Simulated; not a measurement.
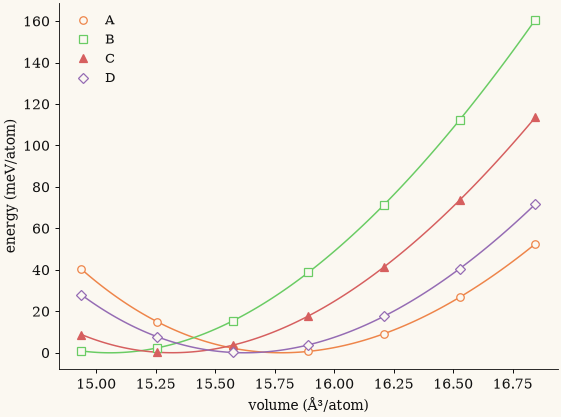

The figure shows the energy against volume, with one curve for each functional, for Mo (space group Im-3m). The labels are replaced by letters. In alphabetical order the cases are: LDA; PBE; PBEsol; r2SCAN.

How it was computed, with an electronic-structure code: plane-wave DFT, no spin polarisation; energies at scaled volumes of the given cell, shape and fractions fixed, counted from the fit's minimum, third-order Birch-Murnaghan fit. All runs: no spin polarisation.

k mesh 12×12×12; occupations Fermi–Dirac; smearing width 0.05 eV; potentials built-in PAW.

**Which letter stands for which functional?**

A: PBE; B: LDA; C: PBEsol; D: r2SCAN.

Run times: 32 timed runs behind this needed 0.47 to 16 s of wall time each (median 1 s), on 1 to 2 threads of Arm Neoverse V2 or Intel Xeon at 2.3 GHz. The hosts were shared with other jobs. The program was a development build.
